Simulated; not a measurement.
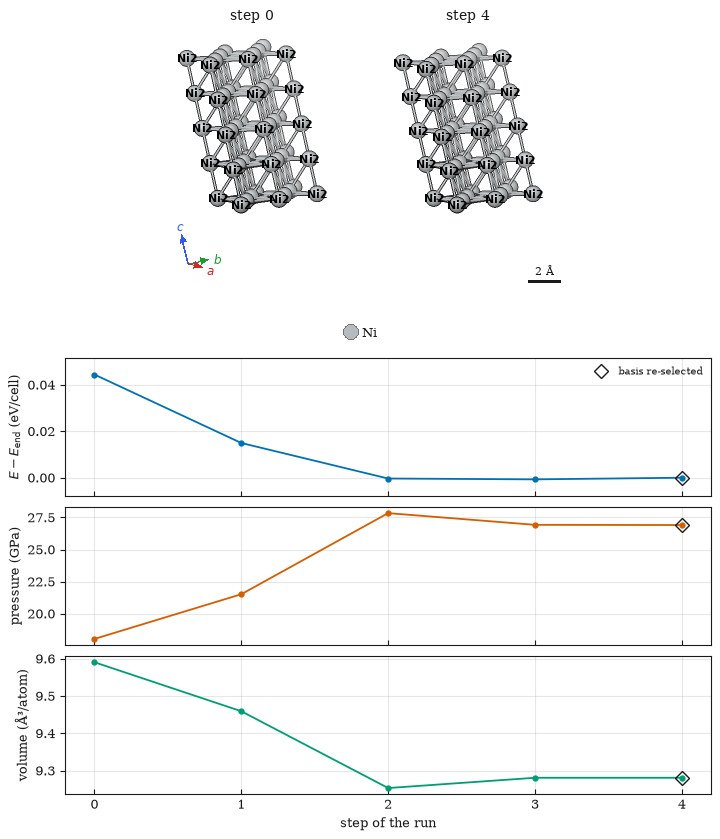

First and last geometry of a relaxation of crystalline Ni (set up in R-3m), with the history of the run. A ball-and-stick model of the cell of the calculation, repeated 1 × 2 × 4 with one cell outlined, seen slightly off an axis.

Case: film's bulk on the substrate's plane, third vector and atoms relaxed.

These are results of DFT LDA, scalar-relativistic, plane waves, PAW, not measurements.

Input file:
```yaml
crystal:
  lattice:
    - [3.9621891213, 0.0, 0.0]
    - [-1.9810945606, 3.4313564336, 0.0]
    - [-1.3207297071, 0.0, 2.1162403819]
  atoms:
    - { symbol: Ni, position: [0.3333333333, 0.6666666667, 0.0], spin: 0.7 }
    - { symbol: Ni, position: [0.0, 0.0, 0.0], spin: 0.7 }
    - { symbol: Ni, position: [0.6666666667, 0.3333333333, 0.0], spin: 0.7 }
basis:
  ecutwfc: 420
kpoints:
  mp_grid: { grid: [9, 9, 16] }
hamiltonian:
  xc: lda
scf:
  occupations: { method: gaussian, width: 0.1 }
output:
  forces: true
  stress: true
  eigenvalues: true
  populations: true
magnetization:
  spin_polarized: true
relax:
  adjacent_minimum: "off"
  f_tol: 0.01
  max_steps: 50
  cell: { fix: [a, b, gamma], stress_tol: 0.1 }
```

Launched with:
```bash
dft run input.yaml --threads 4 --pin off --max-ram 8192MiB --backend cpu --events-out ev --progress --plain --runs-dir out
```

### Did the run converge, and what did it change?

It converged. The atoms keep their places relative to the cell (all moves are under 0.005 Å). Cell: a = b unchanged at 3.962 Å, c 2.495 → 2.436 Å (−2.3 %), α 74.6° → 74.3°, β 122.0° → 122.8°. Volume −3.2 %. Among the contacts that change: Ni1–Ni1 2.495 → 2.436 Å. The space group, which depends on the tolerance, stays R-3m (No. 166). Over 3 accepted moves (4 points after the start) the energy falls by 44.5 meV per cell of the calculation. All forces vanish by symmetry, so only the cell relaxes. Pressure: 18.03 GPa at the start and 26.91 GPa at the end. The SCF was repeated once at an unchanged geometry on a basis and grid sized afresh for the cell, which shifted the energy by 0.7 meV per cell of the calculation at most.

Run time: a run of the LDA cell relaxation behind this (3 atoms in its input) took 36 s of wall time on 4 threads of Intel Xeon 6975P-C (Granite Rapids), with a peak memory of 0.83 GiB. The host was shared, and the program was a development build.
